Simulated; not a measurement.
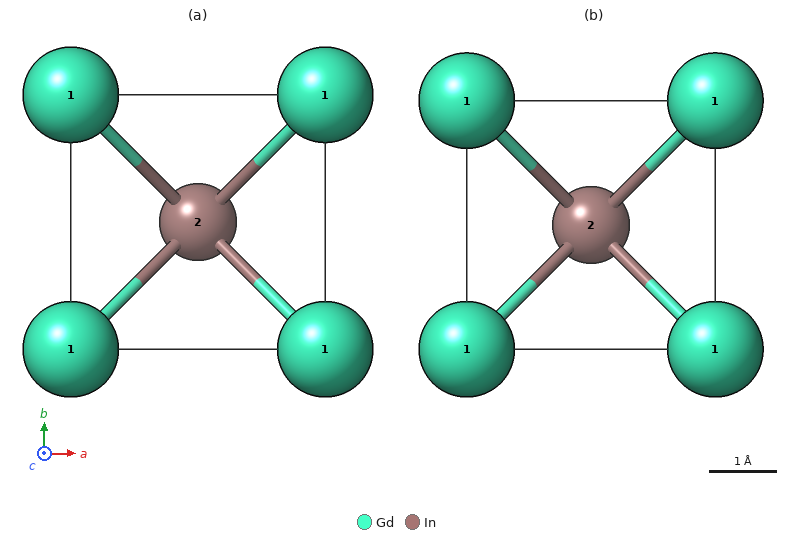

The structure of a crystal of GdIn (set up in Pm-3m) before (left) and after (right) a relaxation, at one scale.

The picture is a ball-and-stick view of the cell of the calculation, seen along the c axis.

All numbers below come from DFT, PBEsol, all-electron LAPW, scalar-relativistic; changed: kpoints.mp_grid.shift = [0.5, 0.5, 0.5], kpoints.mp_grid.grid = [14, 14, 14] in the program.

Input file:
```yaml
crystal:
  lattice:
    - [3.83, 0.0, 0.0]
    - [0.0, 3.83, 0.0]
    - [0.0, 0.0, 3.83]
  atoms:
    - { symbol: Gd, position: [0.0, 0.0, 0.0], spin: 7.0 }
    - { symbol: In, position: [0.5, 0.5, 0.5] }
magnetization:
  spin_polarized: true
kpoints:
  mp_grid: { grid: [14, 14, 14], shift: [0.5, 0.5, 0.5] }
scf:
  occupations: { method: fermi_dirac, width: 0.05 }
hamiltonian:
  xc: pbesol
  pseudopotentials: { kind: all_electron, lapw: { basis_error: 0.001 } }
output:
  forces: true
  stress: true
relax:
  f_tol: 0.005
  max_steps: 80
  cell: {}
```

Launched with:
```bash
dft run input.yaml --threads 1 --pin off --max-ram 3072MiB --backend cpu --events-out ev --progress --plain --runs-dir out
```

Describe what moved and what it gained.

Answer. The energy falls by 22.1 meV per atom in 3 accepted moves (4 points after the start). All forces vanish by symmetry, so only the cell relaxes. The pressure goes from −3.52 to 0.00 GPa. The SCF was repeated once at an unchanged geometry on a basis and grid sized afresh for the cell, which shifted the energy by less than 0.05 meV per atom at most. No atom moves by more than 0.005 Å relative to the cell. The volume changes by −6.7 %, with a = b = c 3.830 → 3.742 Å (−2.3 %). Among the contacts that change: Gd1–In2 3.317 → 3.241 Å. The space group stays Pm-3m (No. 221).

Timing: the run behind this (2 atoms in its input) took 5.4 min on one thread of Arm Neoverse V1. The host was shared, so the time is rough. The program was a development build.
